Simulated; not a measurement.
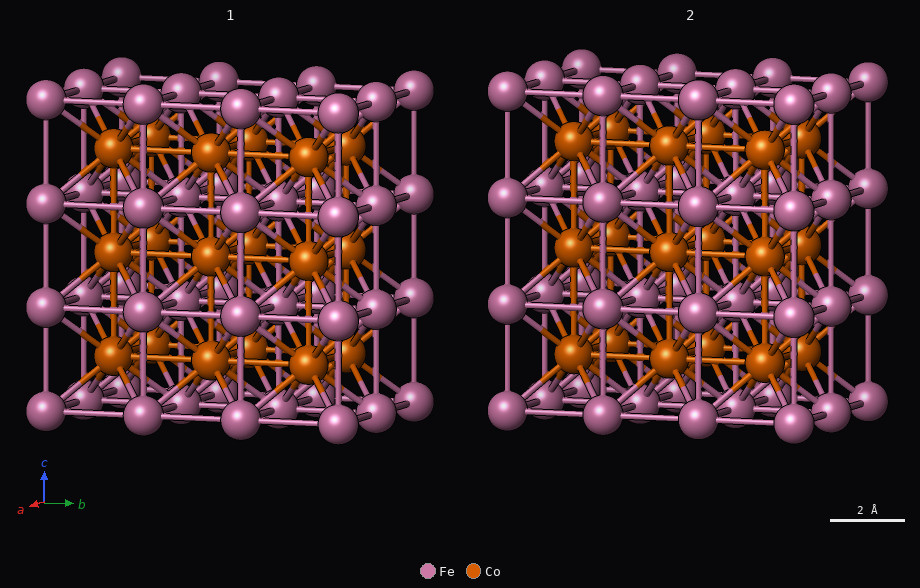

Two geometries of a crystal of FeCo (set up in Pm-3m): one is the relaxed structure, the other was perturbed away from it. A ball-and-stick model of the cell of the calculation, repeated 2 × 3 × 3 with one cell outlined, seen slightly off an axis.

Level of theory: DFT PBE, scalar-relativistic, plane waves, PAW. Set-up: plane-wave cutoff 420 eV; k-point mesh 14 × 14 × 14; occupations gaussian; smearing width 0.1 eV; collinear spin.

### Which is the distorted one, and what does the distortion cost?

Structure 2 is the perturbed one. Biaxial strain in the a–b plane, −2.0 %, is applied. The c axis and the atoms are relaxed. The volume changes by −1.5 %, with a = b 2.845 → 2.788 Å (−2.0 %), c 2.845 → 2.918 Å (+2.6 %). No atom moves by more than 0.005 Å relative to the cell. Among the bonded contacts that change: Fe–Fe 2.845 → 2.788 to 2.918 Å, Co–Co 2.845 → 2.788 to 2.918 Å, Co–Fe 2.464 → 2.453 Å. The space group (tolerance 0.01 Å) goes from Pm-3m (No. 221) to P4/mmm (No. 123). The energy rises by 7.1 meV per atom. The pressure goes from 0.0 to 3.2 GPa. The principal stresses (compression positive) are 0.0 GPa along c and 4.9 GPa across it. The absolute magnetisation per cell goes from 4.80 to 4.78 μB (net moment 4.54 and 4.52 μB).

Wall-clock times with 2 atoms in the input, where recorded: PBE single point, 21 s; PBE cell relaxation, 3 min. They ran on one thread (processor not recorded). The times give a sense of scale, and aren't a controlled comparison. The program was a development build.
